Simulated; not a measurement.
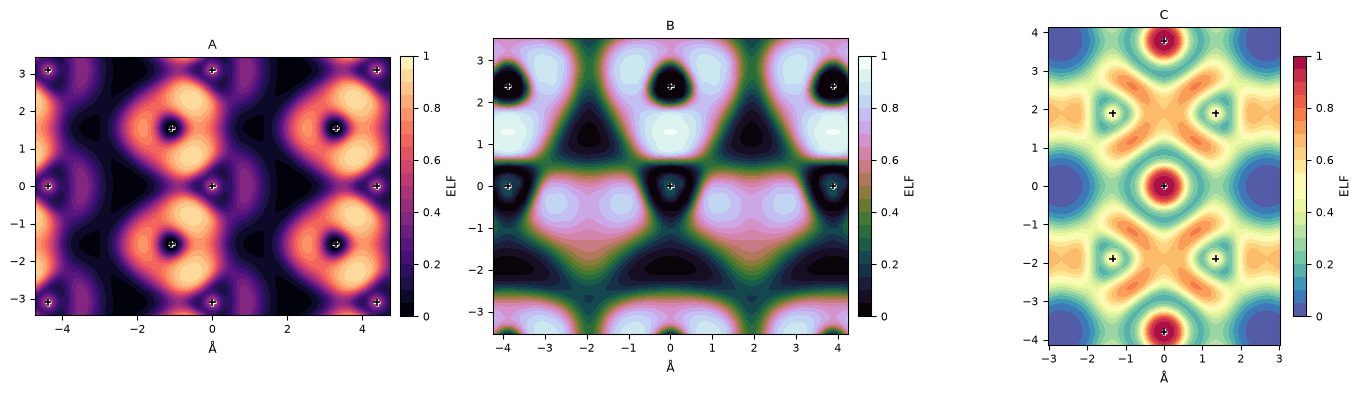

The ELF of 3 systems, each on a plane through atoms (crosses mark nuclei in the plane).

These are results of DFT PBE, scalar-relativistic, plane waves, PAW, not measurements.

System 1: CoSi$_{2}$, the (011) plane of the conventional cell. Space group Fm-3m; computed without spin polarisation.

```
Co Si
1.0
     5.35988    0.00000    0.00000
     0.00000    5.35988    0.00000
     0.00000    0.00000    5.35988
Co Si
4 8
Cartesian
  0.0000 0.0000 0.0000
  2.6799 2.6799 0.0000
  2.6799 0.0000 2.6799
  0.0000 2.6799 2.6799
  1.3400 1.3400 1.3400
  4.0199 4.0199 1.3400
  4.0199 1.3400 4.0199
  1.3400 4.0199 4.0199
  4.0199 1.3400 1.3400
  1.3400 4.0199 1.3400
  1.3400 1.3400 4.0199
  4.0199 4.0199 4.0199
```

System 2: AlP, the (010) plane of the conventional cell. Space group P6₃mc; a structure from a database of computed crystals, not necessarily the ambient phase.

```xyz
4
Lattice="3.8876 0.0000 0.0000 -1.9438 3.3668 0.0000 0.0000 0.0000 6.3808" Properties=species:S:1:pos:R:3 pbc="T T T"
Al    0.0000    2.2445    0.0003
Al    1.9438    1.1222    3.1907
P     0.0000    2.2445    2.3925
P     1.9438    1.1222    5.5829
```

System 3: SiC, the (101) plane of the conventional cell. Space group F-43m.

```
Si C
1.0
     4.37973    0.00000    0.00000
     0.00000    0.00000   -4.37973
     0.00000    4.37973    0.00000
Si C
4 4
Direct
  0.50000 0.50000 0.00000
  0.00000 0.50000 0.50000
  0.00000 0.00000 0.00000
  0.50000 0.00000 0.50000
  0.75000 0.75000 0.25000
  0.25000 0.75000 0.75000
  0.25000 0.25000 0.25000
  0.75000 0.25000 0.75000
```

Q: Match each panel to its system.

A: Panel A is system 3, SiC: the plane holds Si and C. Si–C (1.90 Å): the ELF peaks at about 0.95 between the atoms (localised, covalent bonding). Panel B is system 2, AlP: the plane holds Al and P. Al–P (2.39 Å): the ELF peaks at about 0.95 between the atoms, as expected for localised, covalent bonding. Panel C is system 1, CoSi$_{2}$: the plane holds Co and Si. Co–Si (2.32 Å): the ELF peaks at about 0.75 in the valence shell of Si, 0.9 Å from its nucleus, and is about 0.50 at the midpoint.

Cost: 3 timed runs behind this (PBE cell relaxation; inputs of 2 to 4 atoms) needed 3.7 to 20 s of wall time each, on 1 to 4 threads of Arm Neoverse V1 or Intel Xeon Platinum 8488C (Sapphire Rapids). Launch command of the longest: `dft run input.yaml --threads 1 --pin off --max-ram 2560MiB --backend cpu --events-out ev --progress --plain --runs-dir out`. The hosts were shared, so the times are rough. The program was a development build.
